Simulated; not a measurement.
# SiO2: energy landscapes, part 3 of 3

This session takes SiO2 and sets out to disturb the structure and relax it again and break the symmetry and see whether a relaxation comes back.

DFT PBEsol, scalar-relativistic, plane waves, PAW.

### Step 9. Single point of the disturbed structure

The input, input.yaml:

```yaml
crystal:
  lattice:
    - [-2.4899962649, 2.4899962649, 3.6686295541]
    - [2.4899962649, -2.4899962649, 3.6686295541]
    - [2.4899962649, 2.4899962649, -3.6686295541]
  atoms:
    - { symbol: Si, position: [6.82628e-05, 0.0146247862, 0.0155235951] }
    - { symbol: Si, position: [0.7500682628, 0.2646247862, 0.5155235951] }
    - { symbol: O, position: [0.9717200637, 0.6396247862, 0.862175396] }
    - { symbol: O, position: [0.3750682628, 0.2362765871, 0.362175396] }
    - { symbol: O, position: [0.7784164619, 0.1396247862, 0.1688717942] }
    - { symbol: O, position: [0.8746586859, -0.0447757319, 0.5757302237] }
basis:
  ecutwfc: 420
kpoints:
  mp_grid: { grid: [6, 6, 6] }
hamiltonian:
  xc: pbesol
scf:
  occupations: { method: gaussian, width: 0.05 }
output:
  forces: true
  stress: true
  eigenvalues: true
```

Command:

```console
$ dft run input.yaml --threads 2 --pin off --max-ram 5120MiB --backend cpu --events-out ev --progress --plain --runs-dir out
```

Output, cut to the lines that bear on the results:

```text
Warning: RAYON_NUM_THREADS=2 ignored (pool sized by the plan → 2); use --threads N
[...]
Pseudopotentials: kind: paw
Pseudopotential: Si, paw, valence charge 4, recommended cutoff 420 eV (normal), Si.paw
Pseudopotential: O, paw, valence charge 6, recommended cutoff 420 eV (normal), O.paw
Functional definition: PBEsol
[...]
Crystal: 6 atoms, lattice volume = 90.983 Å³
[...]
  atom   3  O     -0.52746589     0.55906258    -0.98556995
  atom   4  O      0.10925090    -0.05627847    -0.00621689
  atom   5  O     -0.63615843    -0.69486382     1.17137356
  atom   6  O      4.79472331     0.30861061    -0.28214836
[...]
--- Stress (GPa, compression-positive) ---
       -9.339355      -0.270505       0.281568
       -0.270505      -7.582238       4.110199
        0.281568       4.110201      -4.164363
  P = ⅓ Tr σ = -7.0287 GPa (-70.287 kbar)
--- Band table (eV; the first three rows and the last of 112) ---
[... band rows left out ...]
[...]
```

Run time: 10 s. Hardware: 2 threads of Arm Neoverse V1, shared host; peak memory 0.43 GiB.

### Step 10. Variant: mp_grid.grid [4, 4, 4], chi_scale 0.1

input.yaml, as its differences from that of step 9:

```diff
@@ -15,3 +15,3 @@
 kpoints:
-  mp_grid: { grid: [6, 6, 6] }
+  mp_grid: { grid: [4, 4, 4] }
 hamiltonian:
@@ -20,5 +20,6 @@
   occupations: { method: gaussian, width: 0.05 }
+  initial_density: { chi_scale: 0.1 }
 output:
   forces: true
+  eigenvalues: true
   stress: true
-  eigenvalues: true
```

Command:

```console
$ dft run input.yaml --threads 2 --pin off --max-ram 5120MiB --backend cpu --events-out ev --progress --plain --runs-dir out
```

Output, cut to the lines that bear on the results:

```text
Warning: RAYON_NUM_THREADS=2 ignored (pool sized by the plan → 2); use --threads N
[...]
[... 4 set-up lines as earlier in the session ...]
[...]
Crystal: 6 atoms, lattice volume = 90.983 Å³
[...]
--- Stress (GPa, compression-positive) ---
       -9.339894      -0.270557       0.281144
       -0.270557      -7.583127       4.109991
        0.281144       4.109994      -4.165170
  P = ⅓ Tr σ = -7.0294 GPa (-70.294 kbar)
--- Band table (eV; the first three rows and the last of 36) ---
  k-point 0: bands = ["-18.3161", "-16.5395", "-16.4683", "-15.2018", "-8.3129", "-4.8750", "-4.7779", "-3.7751", "-1.9348", "-1.4395", "-0.7521", "-0.6400", "-0.5450", "-0.3046", "0.4209", "0.9076", "5.6803", "8.7437", "10.4832", "10.9184"]
[...]
```

Run time: 4.1 s. Hardware: 2 threads of Arm Neoverse V1, shared host; peak memory 0.31 GiB.

```
    run     ending  energy change  pressure (GPa)  gap (eV)  force (eV/Å)  cycles   time
 step 9  converged              0            -7.0      4.77          4.81       7   10 s
variant  converged   0.0 meV/atom            -7.0      4.77          4.81       9  4.1 s
```

Changing the k-point mesh and start hardly moves the energy: 0.0 meV/atom. Cost: 9 SCF cycles against 7, 4.1 s against 10 s.

### Step 11. Relaxing from there

input.yaml, as its differences from that of step 9:

```diff
@@ -24 +24,5 @@
   eigenvalues: true
+relax:
+  adjacent_minimum: "off"
+  f_tol: 0.01
+  max_steps: 80
```

Command:

```console
$ dft run input.yaml --threads 2 --pin off --max-ram 5120MiB --backend cpu --events-out ev --progress --plain --runs-dir out
```

Output, cut to the lines that bear on the results:

```text
Warning: output.stress: scf.convergence.dr2_threshold = 1e-7 eV (the SCF's general default) is looser than the 6e-10 eV advised for a printed stress (1e-10 eV for each atom of the cell: 6). What an SCF threshold leaves in a stress goes as its square root, and in the free energy as the [...]
Warning: RAYON_NUM_THREADS=2 ignored (pool sized by the plan → 2); use --threads N
[...]
[... 3 set-up lines as earlier in the session ...]
[...]
--- Relaxed structure (5 steps of the walk, 5 accepted, 0 SCFs on fresh bases) ---
  F+E_penalty+E_count = -3493.24697045 eV   max|allowed force component| = 3.517e-3 eV/Å
  atoms:
    - { symbol: Si, position: [-6.822309498365027e-5, -4.264432737982564e-5, -0.00010703759547907288] }
    - { symbol: Si, position: [0.7500549291371568, 0.24994775757640744, 0.5000231120997919] }
    - { symbol: O, position: [0.9712028175567358, 0.6250191122985777, 0.8469413180873147] }
    - { symbol: O, position: [0.37500951551731687, 0.22130188846204016, 0.34631174381918217] }
    - { symbol: O, position: [0.7787874716382692, 0.12574589129148833, 0.15380550880990546] }
    - { symbol: O, position: [0.8750134891455054, 0.028027994698866313, 0.6530253548792853] }
```

It took 57 s on 2 threads of Arm Neoverse V1, shared host; peak memory 0.47 GiB.

The steps of the relaxation:

| step | E - E(step 1) (eV/cell) | largest force component (eV/Å) |
| --- | --- | --- |
| 1 | 0.0000 | 4.7948 |
| 2 | -0.6193 | 3.0846 |
| 3 | -1.0691 | 0.3376 |
| 4 | -1.0764 | 0.0035 |
| 5 | -1.0764 | 0.0035 |

Step 1 is the start.

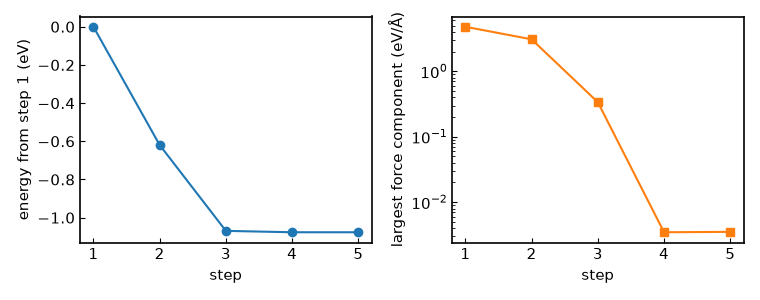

Energy and largest force along the relaxation.

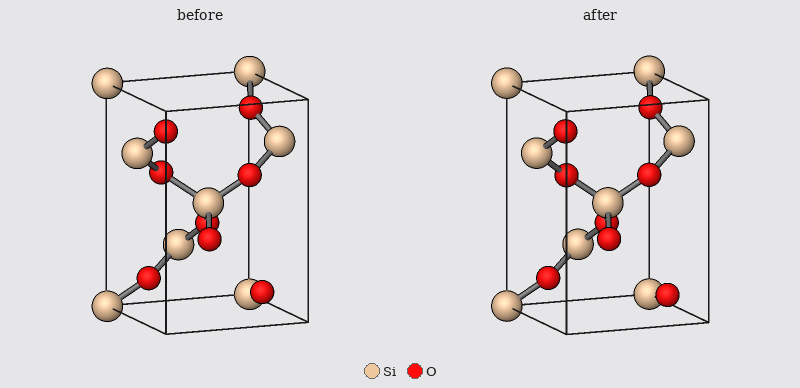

Before and after, at one scale.

### Step 12. Variant: occupations.method tetrahedron, dr2_threshold 1.0e-06, width left out

input.yaml, as its differences from that of step 11:

```diff
@@ -19,7 +19,8 @@
 scf:
-  occupations: { method: gaussian, width: 0.05 }
+  occupations: { method: tetrahedron }
+  convergence: { dr2_threshold: 1.0e-06 }
 output:
   forces: true
+  eigenvalues: true
   stress: true
-  eigenvalues: true
 relax:
```

Command:

```console
$ dft run input.yaml --threads 2 --pin off --max-ram 5120MiB --backend cpu --events-out ev --progress --plain --runs-dir out
```

Output:

```text
Warning: relax: with tetrahedron occupations the Hellmann–Feynman forces and the energy need not agree along the walk (scf.occupations.method in the input reference, under Limitations); prefer a smearing scheme for the relaxation and re-run the relaxed geometry with tetrahedron occupations for the final energies/DOS
Warning: output.forces, output.stress, relax.cell or npt_langevin: where a Kohn–Sham band that disperses or a degenerate level is filled in part under the method tetrahedron, the forces or the stress that this run publishes need not agree with its energy (scf.occupations.method in the input reference, under Limitations); prefer a smearing scheme for the forces or the stress
Warning: scf.convergence.dr2_threshold = 1e-6 eV is looser than this run's default, which is 1e-7 eV or tighter. The error in the forces grows as the threshold's square root, so leave the key out unless less accurate forces are enough
Warning: output.stress: scf.convergence.dr2_threshold = 1e-6 eV is looser than the 6e-10 eV advised for a printed stress (1e-10 eV for each atom of the cell: 6). What an SCF threshold leaves in a stress goes as its square root, and in the free energy as the threshold itself, and one threshold admits the most on a small cell: of the crystals measured, under no hybrid functional and no lock of the moments, on runs that ended without the residual-converged pass, on stresses that held no estimate of that error, the worst erred by over 100 MPa in a component at 1e-7 eV an atom and by under 5 at 1e-10. Every solve of this run answers to scf.convergence.dr2_threshold, and the tensor of one is reported: a single SCF on the reported geometry and on this run's grids (its basis.xc_grid and basis.ecutrho_ratio typed), with scf.convergence.dr2_threshold at 6e-10 eV or tighter, prints it and tightens no other solve. Else set scf.convergence.dr2_threshold to 6e-10 eV or tighter. The threshold is an SCF's pass mark: one that does not reach it within its budget of iterations ends unconverged, or closes short of it on a stop that the run arms, and scf.convergence.dr2_threshold's page says what that costs each kind of run
Warning: RAYON_NUM_THREADS=2 ignored (pool sized by the plan → 2); use --threads N
[... 7 set-up lines as earlier in the session ...]
Crystal: 6 atoms, lattice volume = 90.983 Å³
Basis set: ecut = 420 eV, 1817 PW (Γ), exchange–correlation on 72×72×72 points (8 copies of the dense FFT grid, shifted against one another)
Bands: 22, of which v1, the nominal top of the filled ones, is band 16 counted from 1 (15 counted from 0)
[... 1 set-up line as earlier in the session ...]
Space group: P1 (ITA 1), of the structure as read, at distance tolerance 4.5e-5 Å
k-points: 112 of 216 (time reversal used)
[... 10 set-up lines as earlier in the session ...]
SCF iter   1: F=—  HF=-3492.190297 eV  |F-HF|=—  |Δ(HF+E_count)|=         —  Δρ=1.06e-2  dr2=7.70e-2  ethr=1.77e-3  ⟨swp⟩=7.2  Hψ=14751  notcnv=0
preconditioner: auto → none  [insulator: Δε(μ)=4.679 eV  Ē_g=15.602 eV  n_scr=14 (ndim 8)  ℏωp=22.0 eV  f_vac=0.224  ε∞_Penn≈3.0]
SCF iter   2: F=—  HF=-3492.174064 eV  |F-HF|=—  |Δ(HF+E_count)|=   1.62e-2  Δρ=4.54e-3  dr2=1.35e-2  ethr=2.41e-4  ⟨swp⟩=2.1  Hψ=5345  notcnv=0  defer=171
SCF iter   3: F=—  HF=-3492.170354 eV  |F-HF|=—  |Δ(HF+E_count)|=   3.71e-3  Δρ=8.15e-4  dr2=3.06e-4  ethr=4.21e-5  ⟨swp⟩=2.0  Hψ=4185  notcnv=0  defer=171
SCF iter   4: F=—  HF=-3492.170476 eV  |F-HF|=—  |Δ(HF+E_count)|=   1.21e-4  Δρ=3.82e-4  dr2=5.88e-5  ethr=9.55e-7  ⟨swp⟩=2.4  Hψ=4054  notcnv=0  defer=171
SCF iter   5: F=—  HF=-3492.170574 eV  |F-HF|=—  |Δ(HF+E_count)|=   9.89e-5  Δρ=1.01e-4  dr2=3.68e-6  ethr=1.84e-7  ⟨swp⟩=3.1  Hψ=4009  notcnv=0  defer=171
SCF iter   6: F=-3492.170586 eV  HF=-3492.170585 eV  |F-HF|=3.91e-7  |Δ(HF+E_count)|=   1.08e-5  Δρ=1.87e-5  dr2=1.16e-7  ethr=3.12e-9  ⟨swp⟩=5.0  Hψ=9219  notcnv=0
SCF 1 converged in 6 iterations: F = -3492.170586 eV  dr2 = 1.16e-7
relax step   1: F+E_penalty+E_count = -3492.17058557 eV  Δ(F+E_penalty+E_count) = +0.000e0 eV  max|allowed force component| = 4.795e0 eV/Å  Δτ_max = 0.0000 Å  (6 SCF iters, accepted)
[... 2 set-up lines as earlier in the session ...]
iter 1 solved again at ethr=3.78e-4 eV; its pass at ethr=3.10e-3 eV (dr2=1.21e-1 eV) is discarded
SCF iter   1: F=—  HF=-3492.827853 eV  |F-HF|=—  |Δ(HF+E_count)|=         —  Δρ=1.50e-2  dr2=1.20e-1  ethr=3.78e-4  ⟨swp⟩=1.3  Hψ=11460  notcnv=0  defer=193
preconditioner: auto → none  [insulator: Δε(μ)=5.441 eV  Ē_g=16.062 eV  n_scr=14 (ndim 8)  ℏωp=22.0 eV  f_vac=0.229  ε∞_Penn≈2.9]
SCF iter   2: F=—  HF=-3492.798808 eV  |F-HF|=—  |Δ(HF+E_count)|=   2.90e-2  Δρ=7.60e-3  dr2=3.95e-2  ethr=3.75e-4  ⟨swp⟩=3.0  Hψ=4672  notcnv=0  defer=193
SCF iter   3: F=—  HF=-3492.790528 eV  |F-HF|=—  |Δ(HF+E_count)|=   8.28e-3  Δρ=3.67e-3  dr2=4.19e-3  ethr=1.23e-4  ⟨swp⟩=3.0  Hψ=5609  notcnv=0  defer=193
SCF iter   4: F=—  HF=-3492.789883 eV  |F-HF|=—  |Δ(HF+E_count)|=   6.45e-4  Δρ=1.33e-3  dr2=3.66e-4  ethr=1.31e-5  ⟨swp⟩=2.2  Hψ=3775  notcnv=0  defer=193
SCF iter   5: F=—  HF=-3492.789910 eV  |F-HF|=—  |Δ(HF+E_count)|=   2.68e-5  Δρ=3.82e-4  dr2=4.82e-5  ethr=1.15e-6  ⟨swp⟩=2.0  Hψ=4191  notcnv=0  defer=193
SCF iter   6: F=-3492.789907 eV  HF=-3492.789906 eV  |F-HF|=1.82e-7  |Δ(HF+E_count)|=   3.50e-6  Δρ=6.66e-5  dr2=9.78e-7  ethr=3.12e-9  ⟨swp⟩=4.0  Hψ=11938  notcnv=0
SCF 2 converged in 6 iterations: F = -3492.789907 eV  dr2 = 9.78e-7
relax step   2: F+E_penalty+E_count = -3492.78990653 eV  Δ(F+E_penalty+E_count) = -6.193e-1 eV  max|allowed force component| = 3.085e0 eV/Å  Δτ_max = 0.1328 Å  (6 SCF iters, accepted)
iter 1 solved again at ethr=8.31e-4 eV; its pass at ethr=3.10e-3 eV (dr2=2.66e-1 eV) is discarded
SCF iter   1: F=—  HF=-3493.329378 eV  |F-HF|=—  |Δ(HF+E_count)|=         —  Δρ=2.13e-2  dr2=2.67e-1  ethr=8.31e-4  ⟨swp⟩=1.1  Hψ=13697  notcnv=0  defer=104
preconditioner: auto → none  [insulator: Δε(μ)=5.812 eV  Ē_g=16.538 eV  n_scr=14 (ndim 8)  ℏωp=22.0 eV  f_vac=0.246  ε∞_Penn≈2.8]
SCF iter   2: F=—  HF=-3493.254286 eV  |F-HF|=—  |Δ(HF+E_count)|=   7.51e-2  Δρ=9.11e-3  dr2=5.57e-2  ethr=8.31e-4  ⟨swp⟩=3.0  Hψ=4760  notcnv=0  defer=104
SCF iter   3: F=—  HF=-3493.240906 eV  |F-HF|=—  |Δ(HF+E_count)|=   1.34e-2  Δρ=4.48e-3  dr2=7.62e-3  ethr=1.74e-4  ⟨swp⟩=3.0  Hψ=5073  notcnv=0  defer=170
SCF iter   4: F=—  HF=-3493.239773 eV  |F-HF|=—  |Δ(HF+E_count)|=   1.13e-3  Δρ=1.75e-3  dr2=1.07e-3  ethr=2.38e-5  ⟨swp⟩=2.6  Hψ=4510  notcnv=0  defer=171
SCF iter   5: F=—  HF=-3493.239661 eV  |F-HF|=—  |Δ(HF+E_count)|=   1.12e-4  Δρ=5.02e-4  dr2=8.85e-5  ethr=3.35e-6  ⟨swp⟩=2.1  Hψ=4154  notcnv=0  defer=171
SCF iter   6: F=—  HF=-3493.239706 eV  |F-HF|=—  |Δ(HF+E_count)|=   4.49e-5  Δρ=8.65e-5  dr2=1.79e-6  ethr=2.77e-7  ⟨swp⟩=2.2  Hψ=4119  notcnv=0  defer=171
SCF iter   7: F=-3493.239707 eV  HF=-3493.239707 eV  |F-HF|=1.91e-7  |Δ(HF+E_count)|=   1.59e-6  Δρ=2.27e-5  dr2=3.03e-7  ethr=3.12e-9  ⟨swp⟩=4.7  Hψ=8737  notcnv=0
SCF 3 converged in 7 iterations: F = -3493.239707 eV  dr2 = 3.03e-7
relax step   3: F+E_penalty+E_count = -3493.23970713 eV  Δ(F+E_penalty+E_count) = -4.498e-1 eV  max|allowed force component| = 3.379e-1 eV/Å  Δτ_max = 0.2000 Å  (7 SCF iters, accepted)
SCF iter   1: F=—  HF=-3493.250998 eV  |F-HF|=—  |Δ(HF+E_count)|=         —  Δρ=4.20e-3  dr2=1.12e-2  ethr=6.34e-4  ⟨swp⟩=3.8  Hψ=7476  notcnv=0  defer=173
preconditioner: auto → none  [insulator: Δε(μ)=5.820 eV  Ē_g=16.501 eV  n_scr=14 (ndim 8)  ℏωp=22.0 eV  f_vac=0.251  ε∞_Penn≈2.8]
SCF iter   2: F=—  HF=-3493.247406 eV  |F-HF|=—  |Δ(HF+E_count)|=   3.59e-3  Δρ=1.94e-3  dr2=1.95e-3  ethr=3.51e-5  ⟨swp⟩=3.2  Hψ=5458  notcnv=0  defer=173
SCF iter   3: F=—  HF=-3493.247059 eV  |F-HF|=—  |Δ(HF+E_count)|=   3.47e-4  Δρ=1.08e-3  dr2=5.72e-4  ethr=6.09e-6  ⟨swp⟩=2.8  Hψ=4486  notcnv=0  defer=173
SCF iter   4: F=—  HF=-3493.246970 eV  |F-HF|=—  |Δ(HF+E_count)|=   8.91e-5  Δρ=2.78e-4  dr2=1.81e-5  ethr=1.79e-6  ⟨swp⟩=2.8  Hψ=4231  notcnv=0  defer=173
SCF iter   5: F=—  HF=-3493.246971 eV  |F-HF|=—  |Δ(HF+E_count)|=   1.27e-6  Δρ=8.28e-5  dr2=3.73e-6  ethr=5.67e-8  ⟨swp⟩=2.1  Hψ=4179  notcnv=0  defer=173
SCF iter   6: F=-3493.246970 eV  HF=-3493.246970 eV  |F-HF|=3.08e-10  |Δ(HF+E_count)|=   9.88e-7  Δρ=1.51e-5  dr2=5.71e-8  ethr=3.12e-9  ⟨swp⟩=5.0  Hψ=9458  notcnv=0
SCF 4 converged in 6 iterations: F = -3493.246970 eV  dr2 = 5.71e-8
relax step   4: F+E_penalty+E_count = -3493.24697028 eV  Δ(F+E_penalty+E_count) = -7.263e-3 eV  max|allowed force component| = 3.284e-3 eV/Å  Δτ_max = 0.0407 Å  (6 SCF iters, accepted)
SCF converged after 6 iterations
Stability not checked: this state was not tested for a lower state beside it, because cold or Methfessel-Paxton smearing, or corrected tetrahedra, fill the levels in a way that the test cannot read (fill_not_monotonic; see scf.lower_state_search)
Free energy (F): -3493.246970 eV
Harris-Foulkes:  -3493.246970 eV  (|F-HF|=3.08e-10)
Internal energy: -3493.246970 eV  (E = F + TS)
E sigma→0 (E₀):  -3493.246970 eV
Fermi energy:    0.607837 eV
--- Per-component energies (eV) ---
  E_band       = -193.441598
  E_kinetic    = 801.566209
  E_local      = -2349.401015  (includes V_loc(G=0)·N_el)
  E_nonlocal   = 241.979046
  E_hartree    = 867.880175
  E_xc         = -402.817625
  E_vxc        = -470.258201  (∫ρ·V_xc dr)
  E_paw        = -1611.840894  (= ΣΔE_a)
  E_vpaw       = -153.096651  (= ΣTr[D̂ρ^β])
  E_aug_tail   = 0.010411  (compensation charges beyond the density's cutoff)
  E_ewald      = -1040.827550
  E_core_change = 0.204273  (= ΣΔE_core)
  E_smearing   = -0.000000  (= −TS)
  E_closure    = -0.000000  (closes the sum)
  Σ components = -3493.246970   (vs F -3493.246970, Δ=0.00e0)
--- Forces (eV/Å), atoms counted from 1 ---
  atom   1  Si     0.00069700     0.00113424     0.00175414
  atom   2  Si     0.00052527    -0.00097699     0.00042719
  atom   3  O     -0.00249937     0.00328479     0.00165039
  atom   4  O      0.00082540    -0.00075276    -0.00093941
  atom   5  O     -0.00245363    -0.00287000    -0.00250089
  atom   6  O      0.00301285     0.00018313    -0.00039295
  max |Σ_I F_I| component: 1.08e-4 eV/Å
--- Stress (GPa, compression-positive) ---
        0.046419      -0.001357       0.000305
       -0.001357       0.042119       0.050066
        0.000304       0.050058       0.020832
  P = ⅓ Tr σ = 0.0365 GPa (0.365 kbar)
--- Band table (eV; the first three rows and the last of 112) ---
  k-point 0: bands = ["-18.4683", "-16.3930", "-16.3929", "-16.3301", "-8.6052", "-4.8955", "-4.8952", "-4.6230", "-1.9176", "-1.4786", "-0.9811", "-0.9808", "-0.9249", "-0.0890", "0.6077", "0.6078", "6.4259", "9.2747", "11.0277", "11.0289", "11.1349", "12.4820"]
  k-point 1: bands = ["-18.3564", "-16.5751", "-16.3991", "-16.3441", "-8.3213", "-5.1311", "-4.7591", "-4.4896", "-1.9909", "-1.3886", "-1.2910", "-1.0304", "-0.9938", "-0.0430", "0.5251", "0.5309", "6.9967", "9.6030", "10.3565", "10.8498", "11.9074", "12.1429"]
  k-point 2: bands = ["-18.0373", "-17.0254", "-16.4082", "-16.3761", "-7.5813", "-5.7372", "-4.4419", "-4.2774", "-2.1325", "-1.7630", "-1.3400", "-1.3240", "-0.8150", "-0.0625", "0.3404", "0.3739", "8.3311", "10.0879", "10.1789", "10.7619", "11.8943", "12.0320"]
  k-point 111: bands = ["-17.5510", "-17.5506", "-16.4268", "-16.4262", "-6.4491", "-6.4479", "-4.3151", "-4.3134", "-1.8686", "-1.8682", "-1.4752", "-1.4748", "-0.8597", "-0.8589", "0.2878", "0.2885", "9.4169", "9.4182", "10.7226", "10.7260", "12.1337", "12.1344"]
--- Relaxed structure (4 steps of the walk, 4 accepted, 0 SCFs on fresh bases) ---
  F+E_penalty+E_count = -3493.24697028 eV   max|allowed force component| = 3.284e-3 eV/Å
  atoms:
    - { symbol: Si, position: [-6.495040637234545e-5, -4.2786341259781765e-5, -0.00010615176573791143] }
    - { symbol: Si, position: [0.7500561882900803, 0.24994631931408406, 0.5000214946444275] }
    - { symbol: O, position: [0.971193653649441, 0.6250126170685165, 0.8469318710546977] }
    - { symbol: O, position: [0.3750021024124607, 0.22130096724434828, 0.3463018242125763] }
    - { symbol: O, position: [0.7788019791947374, 0.12575406365766847, 0.15381912978638498] }
    - { symbol: O, position: [0.8750110267596531, 0.028028819056642534, 0.6530318321676517] }
```

Wall time 36 s (2 threads of Arm Neoverse V1, shared host); peak memory 0.46 GiB.

```
    run     ending       energy change  pressure (GPa)  gap (eV)  force (eV/Å)  cycles  time
step 11  converged                   0             0.0      5.82          0.00       -  57 s
variant  converged  0.0 meV/atom (σ→0)             0.0      5.82          0.00      25  36 s
```

Changing the smearing and convergence setting leaves the energy as it was (0.0 meV/atom). Cost: 36 s against 57 s.

### Step 13. Results

What follows sums up all 3 parts. Changes of volume or cell count from the first structure of part 1.

| quantity | value |
| --- | --- |
| cost of the disturbance (test of stability by relaxation, step 4) | 130.9 meV/atom |
| end of the relaxation, from the reference (test of stability by relaxation, step 4) | -0.0 meV/atom |
| final space group (test of stability by relaxation, step 4) | I-42d (tolerance 0.05 Å; reference I-42d) |
| volume change (test of stability by relaxation, step 4) | +0.05 % |
| cost of the disturbance (symmetry broken, then relaxed, step 8) | 179.4 meV/atom |
| end of the relaxation, from the reference (symmetry broken, then relaxed, step 8) | +0.0 meV/atom |
| final space group (symmetry broken, then relaxed, step 8) | I-42d (tolerance 0.05 Å; reference I-42d) |
| step 3, run with chi_scale 0.1 (against step 2) | 0.0 meV/atom |
| step 10, run with mp_grid.grid [4, 4, 4], chi_scale 0.1 (against step 9) | 0.0 meV/atom |
| step 12, run with occupations.method tetrahedron, dr2_threshold 1.0e-06, width left out (against step 11) | 0.0 meV/atom |

**Reading.** Test of stability by relaxation, step 4: it comes back to the reference (within 1.5 meV/atom), so the structure resists this disturbance. Symmetry broken, then relaxed, step 8: it comes back to the reference (within 1.5 meV/atom), so the structure resists this disturbance.
